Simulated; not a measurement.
# Run report: Cs8HCl8, nudged elastic band (part 1 of 3)

System: Cs8HCl8 (defect cell, 17 atoms in the cell).
Method: DFT PBE, scalar-relativistic, plane waves, PAW, spin-polarised.

The structure derives from a Materials Project entry. It belongs to a series of runs on one base structure; here: climbing-image band for the jump of H by 2.66 A. Figures and captions count atoms from 1; the log counts them from 0 in places.

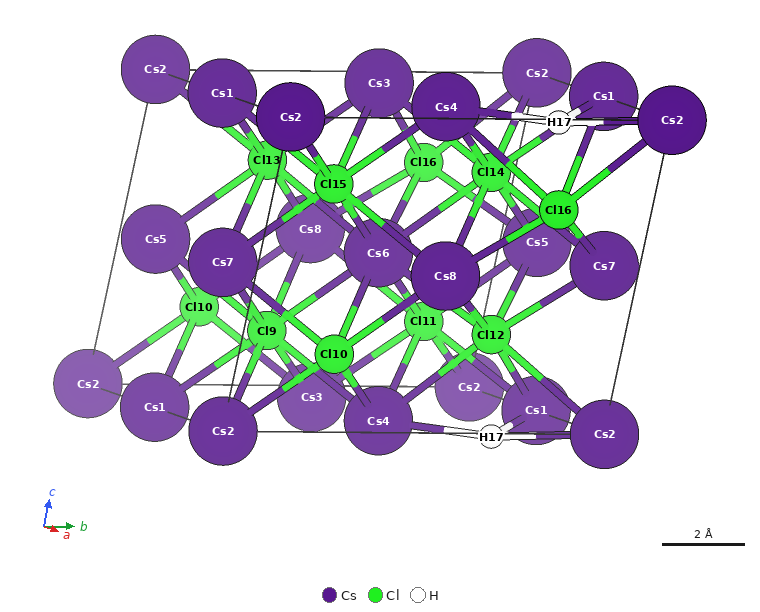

**Figure 1.** The input geometry (ball-and-stick view of the cell of the calculation, seen slightly off an axis; atoms are numbered from 1 in the order of the input).

Results in brief

| quantity | value |
| --- | --- |
| outcome | converged |
| highest image above the start | 0.073 eV |
| highest image above the end | 0.073 eV |
| electrons treated | 129 |
| hardware | 4 threads of Intel Xeon @ 2.50GHz (Skylake/Cascade Lake), 16 GiB of memory available, shared host |
| wall time | 8.8 min (CPU time 30 min) |
| peak memory | 3.6 GiB |

The order of the saddle point was not checked.

Input file
```yaml
crystal:
  lattice:
    - [0.0, -8.405858077, 0.0]
    - [0.0, -4.2029290385, -8.405858077]
    - [8.405858077, -4.2029290385, 0.0]
  atoms:
    - { symbol: Cs, position: [0.4971360289, 0.0009601116, 0.0006558494] }
    - { symbol: Cs, position: [1.0026746989, 0.0011791437, 0.0010985388] }
    - { symbol: Cs, position: [0.2534250139, 0.4986645566, 0.0011248468] }
    - { symbol: Cs, position: [0.7479756969, 0.4988041981, 0.0006955668] }
    - { symbol: Cs, position: [0.2501964123, 0.0026375389, 0.498592801] }
    - { symbol: Cs, position: [0.5027853576, 0.4973698255, 0.4985958928] }
    - { symbol: Cs, position: [0.7464225121, 0.0028851209, 0.4993195348] }
    - { symbol: Cs, position: [-0.0007539421, 0.4971195451, 0.4993441506] }
    - { symbol: Cl, position: [0.5006327869, 0.2500230593, 0.247893712] }
    - { symbol: Cl, position: [0.0005941196, 0.2499058242, 0.2479661407] }
    - { symbol: Cl, position: [0.2529020094, 0.7499723834, 0.2444720347] }
    - { symbol: Cl, position: [0.7367882584, 0.7500549875, 0.275900748] }
    - { symbol: Cl, position: [0.2479491867, 0.2518218606, 0.7520935447] }
    - { symbol: Cl, position: [0.4963810241, 0.7499769407, 0.7560612431] }
    - { symbol: Cl, position: [0.7498035877, 0.2481411869, 0.7521717368] }
    - { symbol: Cl, position: [0.0166122801, 0.7500667788, 0.714960646], spin: 0.14 }
    - { symbol: H, position: [-0.1133343127, 0.7500819972, -0.0261097831], spin: 0.59 }
basis:
  ecutwfc: 420
  xc_grid: 2
kpoints:
  mp_grid: { grid: [2, 2, 2], shift: [0.0, 0.0, 0.0] }
hamiltonian:
  xc: pbe
scf:
  occupations: { method: gaussian, width: 0.02 }
output:
  forces: true
magnetization:
  spin_polarized: true
neb:
  images: 5
  f_tol: 0.05
  max_iterations: 70
  order_check: false
  final_atoms:
    - { symbol: Cs, position: [0.4971360289, 0.0006558494, 0.0009601116] }
    - { symbol: Cs, position: [1.0026746989, 0.0010985388, 0.0011791437] }
    - { symbol: Cs, position: [0.2501964123, 0.498592801, 0.0026375389] }
    - { symbol: Cs, position: [0.7464225121, 0.4993195348, 0.0028851209] }
    - { symbol: Cs, position: [0.2534250139, 0.0011248468, 0.4986645566] }
    - { symbol: Cs, position: [0.5027853576, 0.4985958928, 0.4973698255] }
    - { symbol: Cs, position: [0.7479756969, 0.0006955668, 0.4988041981] }
    - { symbol: Cs, position: [-0.0007539421, 0.4993441506, 0.4971195451] }
    - { symbol: Cl, position: [0.5006327869, 0.247893712, 0.2500230593] }
    - { symbol: Cl, position: [0.0005941196, 0.2479661407, 0.2499058242] }
    - { symbol: Cl, position: [0.2479491867, 0.7520935447, 0.2518218606] }
    - { symbol: Cl, position: [0.7498035877, 0.7521717368, 0.2481411869] }
    - { symbol: Cl, position: [0.2529020094, 0.2444720347, 0.7499723834] }
    - { symbol: Cl, position: [0.4963810241, 0.7560612431, 0.7499769407] }
    - { symbol: Cl, position: [0.7367882584, 0.275900748, 0.7500549875] }
    - { symbol: Cl, position: [0.0166122801, 0.714960646, 0.7500667788] }
    - { symbol: H, position: [-0.1133343127, 0.9738902169, -0.2499180028] }
```

Run as:
```bash
dft run input.yaml --threads 4 --pin off --max-ram 8192MiB --backend cpu --events-out ev --progress --plain --runs-dir out
```

The program's output
```
Warning: neb: disabling space-group detection — the band's intermediate images generally break the endpoint symmetry, so no spatial operation reduces the k-mesh or symmetrises the density, except that a semilocal band can use its path's symmetry ahead of convergence; time reversal is kept, so that k and −k are solved as one point where they differ and the mesh holds both, and exact exchange and, on two spinor components, a DFT+U term hold to it where the run has them: on two components no moment then forms, and a state that bears one, which a typed moment (crystal.atoms[].spin; refused beside efield: under a hybrid functional) reaches, can lie lower, under hf by electronvolts; crystal.symmetry.detect: false (a key that needs symmetry detection or time reversal refuses this as the deck is read) with time_reversal: false beside it drops time reversal too
Engine: dft, x86_64-unknown-linux-gnu
Pseudopotentials: kind: paw
Pseudopotential: Cs, paw, valence charge 9, recommended cutoff 420 eV (normal), Cs.paw
Pseudopotential: Cl, paw, valence charge 7, recommended cutoff 420 eV (normal), Cl.paw
Pseudopotential: H, paw, valence charge 1, recommended cutoff 420 eV (normal), H.paw
Functional definition: PBE
  parameter kappa = 0.804
  parameter beta = 0.06672455060314922
  exchange = pbe_x(kappa = kappa, mu = beta*pi^2/3)
  correlation = pbe_c(beta = beta)
parallel-image band execution: 2 concurrent image workers
NEB image 0
Crystal: 17 atoms, lattice volume = 593.945 Å³
Basis set: ecut = 420 eV, 11619 PW (Γ), exchange–correlation on 120×128×128 points (8 copies of the dense FFT grid, shifted against one another)
Bands: 82, of which v1, the nominal top of the filled ones, is band 65 counted from 1 (64 counted from 0)
Symmetry: 1 space group operations
k-points: 8
Non-local potential: Cs, projectors of the file, l = 0: 3, l = 1: 2, l = 2: 2, l = 3: 2
Non-local potential: Cl, projectors of the file, l = 0: 2, l = 1: 2, l = 2: 2
Non-local potential: H, projectors of the file, l = 0: 2, l = 1: 1
PAW form: soft (Blöchl's): semilocal exchange-correlation on the pseudo side does not see the compensation charge
PAW one-centre angular grid: Cs, 194 points (default); XC on 64 Gauss nodes
PAW one-centre angular grid: Cl, 110 points (default); XC on 64 Gauss nodes
PAW one-centre angular grid: H, 110 points (default); XC on 64 Gauss nodes
Initial density: superposition of atomic densities (chi_scale 0.1, normalization cell, long waves kept (reshape's long-wave potential 0.02 eV rms))
Starting moments: Σ|m| = 0.73 μB on 2 of 17 sites
Initial wavefunctions: pseudopotential atomic-orbital guess
Functional: x = pbe(κ = 0.804, μ = 0.2195149727645171), c = pbe(β = 0.06672455060314922)
SCF iter   1: F=—  HF=-54052.354715 eV  |F-HF|=—  |Δ(HF+E_count)|=         —  Δρ=2.07e-2 (↑1.88e-2 ↓2.07e-2)  dr2=1.79e1  dr2_m=4.54e-2  M=1.000 μB ∫|m|=1.015 μB  β_m=0.30  ethr=3.10e-3  ⟨swp⟩=12.9  Hψ=7859  notcnv=0
preconditioner: auto → Resta (q_TF=auto, 2.115 Å⁻¹)  ε∞=3.3  [insulator: Δε(μ)=0.633 eV  Ē_g=10.586 eV  σ=0.020 eV  W_gap=1.00  n_scr=98 (ndim 8)  ℏωp=16.2 eV  f_vac=0.000  D(μ)=0.00/eV (n_scr^D=0)  ε∞_Penn≈3.3]
spin=Collinear: Resta preconditioning applied to the charge; magnetization (m = ρ↑ − ρ↓) channel mixes plain (no charge-response kernel on spin).
SCF iter   2: F=—  HF=-54048.249090 eV  |F-HF|=—  |Δ(HF+E_count)|=    4.11e0  Δρ=1.03e-2 (↑9.81e-3 ↓1.03e-2)  dr2=5.15e0  dr2_m=2.02e-2  M=1.000 μB ∫|m|=1.019 μB  β_m=1.00  ethr=3.10e-3  ⟨swp⟩=2.9  Hψ=2603  notcnv=0  defer=146
SCF iter   3: F=—  HF=-54046.588883 eV  |F-HF|=—  |Δ(HF+E_count)|=    1.66e0  Δρ=3.38e-3 (↑3.19e-3 ↓3.38e-3)  dr2=4.52e-1  dr2_m=1.06e-2  M=1.000 μB ∫|m|=1.053 μB  β_m=0.30  ethr=3.10e-3  ⟨swp⟩=3.7  Hψ=2526  notcnv=0  defer=146
SCF iter   4: F=—  HF=-54046.484321 eV  |F-HF|=—  |Δ(HF+E_count)|=   1.05e-1  Δρ=2.11e-3 (↑1.80e-3 ↓2.11e-3)  dr2=6.11e-2  dr2_m=7.91e-3  M=1.000 μB ∫|m|=1.050 μB  β_m=0.30  ethr=3.51e-4  ⟨swp⟩=3.0  Hψ=2870  notcnv=0  defer=146
SCF iter   5: F=—  HF=-54046.489441 eV  |F-HF|=—  |Δ(HF+E_count)|=   5.12e-3  Δρ=1.17e-3 (↑1.17e-3 ↓1.15e-3)  dr2=8.86e-3  dr2_m=4.69e-3  M=1.000 μB ∫|m|=1.051 μB  β_m=0.30  ethr=4.73e-5  ⟨swp⟩=2.1  Hψ=2311  notcnv=0  defer=146
SCF iter   6: F=—  HF=-54046.502155 eV  |F-HF|=—  |Δ(HF+E_count)|=   1.27e-2  Δρ=8.09e-4 (↑8.09e-4 ↓7.89e-4)  dr2=1.45e-3  dr2_m=3.07e-3  M=1.000 μB ∫|m|=1.051 μB  β_m=0.30  ethr=6.87e-6  ⟨swp⟩=2.0  Hψ=2090  notcnv=0  defer=146
SCF iter   7: F=—  HF=-54046.506895 eV  |F-HF|=—  |Δ(HF+E_count)|=   4.74e-3  Δρ=6.79e-4 (↑5.62e-4 ↓6.79e-4)  dr2=6.21e-4  dr2_m=2.05e-3  M=1.000 μB ∫|m|=1.051 μB  β_m=0.30  ethr=1.12e-6  ⟨swp⟩=2.0  Hψ=2204  notcnv=0  defer=146
SCF iter   8: F=—  HF=-54046.509076 eV  |F-HF|=—  |Δ(HF+E_count)|=   2.18e-3  Δρ=5.14e-4 (↑4.54e-4 ↓5.14e-4)  dr2=1.72e-4  dr2_m=1.26e-3  M=1.000 μB ∫|m|=1.051 μB  β_m=0.30  ethr=4.82e-7  ⟨swp⟩=2.0  Hψ=2078  notcnv=0  defer=146
Mixer restart at iter 8: flushing history
spin-set hold released at iteration 8 (site moments contracting): the magnetisation degrees of freedom join the quasi-Newton model from the next iteration; the mixer history was flushed
SCF iter   9: F=—  HF=-54046.510468 eV  |F-HF|=—  |Δ(HF+E_count)|=   1.39e-3  Δρ=4.28e-4 (↑3.47e-4 ↓4.28e-4)  dr2=2.16e-4  dr2_m=8.07e-4  M=1.000 μB ∫|m|=1.052 μB  β_m=0.55  ethr=1.33e-7  ⟨swp⟩=2.4  Hψ=2084  notcnv=0  defer=146
SCF iter  10: F=—  HF=-54046.512824 eV  |F-HF|=—  |Δ(HF+E_count)|=   2.36e-3  Δρ=9.49e-5 (↑7.93e-5 ↓9.49e-5)  dr2=8.14e-5  dr2_m=3.23e-5  M=1.000 μB ∫|m|=1.052 μB  β_m=0.74  ethr=1.33e-7  ⟨swp⟩=3.0  Hψ=2562  notcnv=0  defer=146
SCF iter  11: F=—  HF=-54046.512821 eV  |F-HF|=—  |Δ(HF+E_count)|=   3.64e-6  Δρ=2.01e-5 (↑2.01e-5 ↓1.07e-5)  dr2=7.67e-6  dr2_m=1.73e-7  M=1.000 μB ∫|m|=1.052 μB  β_m=0.84  ethr=6.31e-8  ⟨swp⟩=2.5  Hψ=2351  notcnv=0  defer=146
SCF iter  12: F=—  HF=-54046.512823 eV  |F-HF|=—  |Δ(HF+E_count)|=   2.58e-6  Δρ=5.19e-6 (↑4.15e-6 ↓5.19e-6)  dr2=5.09e-7  dr2_m=1.10e-8  M=1.000 μB ∫|m|=1.052 μB  β_m=0.92  ethr=5.95e-9  ⟨swp⟩=2.1  Hψ=2057  notcnv=0  defer=146
SCF iter  13: F=-54046.512824 eV  HF=-54046.512824 eV  |F-HF|=8.75e-9  |Δ(HF+E_count)|=   3.78e-7  Δρ=1.04e-6 (↑9.37e-7 ↓1.04e-6)  dr2=2.33e-8  dr2_m=8.62e-10  M=1.000 μB ∫|m|=1.052 μB  ethr=7.75e-11  ⟨swp⟩=2.9  Hψ=4590  notcnv=0
SCF 1 converged in 13 iterations: F = -54046.512824 eV  dr2 = 2.33e-8
  greatest PAW one-centre occupation: 0.925 electrons in one spin orbital (limit 2), on the Cs atom at site 0 (counted from 0), in its partial waves of l = 0
NSCF: frozen V_eff on 8 k-points
NEB image 6
SCF iter   1: F=—  HF=-54052.354650 eV  |F-HF|=—  |Δ(HF+E_count)|=         —  Δρ=2.07e-2 (↑1.88e-2 ↓2.07e-2)  dr2=1.79e1  dr2_m=4.55e-2  M=1.000 μB ∫|m|=1.015 μB  β_m=0.30  ethr=3.10e-3  ⟨swp⟩=12.6  Hψ=7810  notcnv=0  defer=1
preconditioner: auto → Resta (q_TF=auto, 2.115 Å⁻¹)  ε∞=3.3  [insulator: Δε(μ)=0.632 eV  Ē_g=10.586 eV  σ=0.020 eV  W_gap=1.00  n_scr=98 (ndim 8)  ℏωp=16.2 eV  f_vac=0.000  D(μ)=0.00/eV (n_scr^D=0)  ε∞_Penn≈3.3]
spin=Collinear: Resta preconditioning applied to the charge; magnetization (m = ρ↑ − ρ↓) channel mixes plain (no charge-response kernel on spin).
SCF iter   2: F=—  HF=-54048.249967 eV  |F-HF|=—  |Δ(HF+E_count)|=    4.10e0  Δρ=1.03e-2 (↑9.82e-3 ↓1.03e-2)  dr2=5.16e0  dr2_m=2.02e-2  M=1.000 μB ∫|m|=1.019 μB  β_m=1.00  ethr=3.10e-3  ⟨swp⟩=2.9  Hψ=2594  notcnv=0  defer=146
SCF iter   3: F=—  HF=-54046.588428 eV  |F-HF|=—  |Δ(HF+E_count)|=    1.66e0  Δρ=3.38e-3 (↑3.19e-3 ↓3.38e-3)  dr2=4.51e-1  dr2_m=1.06e-2  M=1.000 μB ∫|m|=1.053 μB  β_m=0.30  ethr=3.10e-3  ⟨swp⟩=3.7  Hψ=2529  notcnv=0  defer=146
SCF iter   4: F=—  HF=-54046.484266 eV  |F-HF|=—  |Δ(HF+E_count)|=   1.04e-1  Δρ=2.10e-3 (↑1.79e-3 ↓2.10e-3)  dr2=6.01e-2  dr2_m=7.91e-3  M=1.000 μB ∫|m|=1.050 μB  β_m=0.30  ethr=3.50e-4  ⟨swp⟩=3.0  Hψ=2677  notcnv=0  defer=146
SCF iter   5: F=—  HF=-54046.489468 eV  |F-HF|=—  |Δ(HF+E_count)|=   5.20e-3  Δρ=1.17e-3 (↑1.17e-3 ↓1.16e-3)  dr2=8.84e-3  dr2_m=4.70e-3  M=1.000 μB ∫|m|=1.051 μB  β_m=0.30  ethr=4.66e-5  ⟨swp⟩=2.2  Hψ=2178  notcnv=0  defer=146
SCF iter   6: F=—  HF=-54046.502141 eV  |F-HF|=—  |Δ(HF+E_count)|=   1.27e-2  Δρ=8.09e-4 (↑8.09e-4 ↓7.89e-4)  dr2=1.43e-3  dr2_m=3.08e-3  M=1.000 μB ∫|m|=1.051 μB  β_m=0.30  ethr=6.86e-6  ⟨swp⟩=2.0  Hψ=2138  notcnv=0  defer=146
SCF iter   7: F=—  HF=-54046.506894 eV  |F-HF|=—  |Δ(HF+E_count)|=   4.75e-3  Δρ=6.79e-4 (↑5.63e-4 ↓6.79e-4)  dr2=6.13e-4  dr2_m=2.05e-3  M=1.000 μB ∫|m|=1.051 μB  β_m=0.30  ethr=1.11e-6  ⟨swp⟩=2.0  Hψ=2204  notcnv=0  defer=146
SCF iter   8: F=—  HF=-54046.509070 eV  |F-HF|=—  |Δ(HF+E_count)|=   2.18e-3  Δρ=5.15e-4 (↑4.54e-4 ↓5.15e-4)  dr2=1.73e-4  dr2_m=1.26e-3  M=1.000 μB ∫|m|=1.051 μB  β_m=0.30  ethr=4.75e-7  ⟨swp⟩=2.0  Hψ=2078  notcnv=0  defer=146
Mixer restart at iter 8: flushing history
spin-set hold released at iteration 8 (site moments contracting): the magnetisation degrees of freedom join the quasi-Newton model from the next iteration; the mixer history was flushed
SCF iter   9: F=—  HF=-54046.510462 eV  |F-HF|=—  |Δ(HF+E_count)|=   1.39e-3  Δρ=4.29e-4 (↑3.47e-4 ↓4.29e-4)  dr2=2.18e-4  dr2_m=8.08e-4  M=1.000 μB ∫|m|=1.052 μB  β_m=0.55  ethr=1.34e-7  ⟨swp⟩=2.3  Hψ=2083  notcnv=0  defer=146
SCF iter  10: F=—  HF=-54046.512819 eV  |F-HF|=—  |Δ(HF+E_count)|=   2.36e-3  Δρ=9.49e-5 (↑7.94e-5 ↓9.49e-5)  dr2=8.12e-5  dr2_m=3.24e-5  M=1.000 μB ∫|m|=1.052 μB  β_m=0.74  ethr=1.34e-7  ⟨swp⟩=3.0  Hψ=2562  notcnv=0  defer=146
SCF iter  11: F=—  HF=-54046.512821 eV  |F-HF|=—  |Δ(HF+E_count)|=   1.58e-6  Δρ=2.00e-5 (↑2.00e-5 ↓1.06e-5)  dr2=7.64e-6  dr2_m=1.73e-7  M=1.000 μB ∫|m|=1.052 μB  β_m=0.84  ethr=6.30e-8  ⟨swp⟩=2.5  Hψ=2351  notcnv=0  defer=146
SCF iter  12: F=—  HF=-54046.512823 eV  |F-HF|=—  |Δ(HF+E_count)|=   2.57e-6  Δρ=5.21e-6 (↑4.13e-6 ↓5.21e-6)  dr2=5.09e-7  dr2_m=1.12e-8  M=1.000 μB ∫|m|=1.052 μB  β_m=0.92  ethr=5.92e-9  ⟨swp⟩=2.0  Hψ=2059  notcnv=0  defer=146
SCF iter  13: F=-54046.512824 eV  HF=-54046.512824 eV  |F-HF|=9.01e-9  |Δ(HF+E_count)|=   3.76e-7  Δρ=1.03e-6 (↑9.33e-7 ↓1.03e-6)  dr2=2.29e-8  dr2_m=8.56e-10  M=1.000 μB ∫|m|=1.052 μB  ethr=7.75e-11  ⟨swp⟩=2.9  Hψ=4590  notcnv=0
SCF 2 converged in 13 iterations: F = -54046.512824 eV  dr2 = 2.29e-8
[... from here on the iterations of each SCF are left out, up to the last one ...]
NSCF: frozen V_eff on 8 k-points
NEB end point (image 0): max|allowed force component| = 1.784e-2 eV/Å (the criterion of neb.relax_end_points is 1.000e-2)
NEB end point (image 6): max|allowed force component| = 1.784e-2 eV/Å (the criterion of neb.relax_end_points is 1.000e-2)
NEB image 1
Initial density: superposition of atomic densities (chi_scale 0.1, normalization cell, long waves kept (reshape's long-wave potential 0.01 eV rms))
preconditioner: auto → Resta (q_TF=auto, 2.115 Å⁻¹)  ε∞=3.3  [insulator: Δε(μ)=0.568 eV  Ē_g=10.614 eV  σ=0.020 eV  W_gap=1.00  n_scr=98 (ndim 8)  ℏωp=16.2 eV  f_vac=0.000  D(μ)=0.00/eV (n_scr^D=0)  ε∞_Penn≈3.3]
spin=Collinear: Resta preconditioning applied to the charge; magnetization (m = ρ↑ − ρ↓) channel mixes plain (no charge-response kernel on spin).
spin-set hold released at iteration 8 (site moments contracting): the magnetisation degrees of freedom join the quasi-Newton model from the next iteration; the mixer history was flushed
SCF 3 converged in 13 iterations: F = -54046.441008 eV  dr2 = 7.46e-9
```
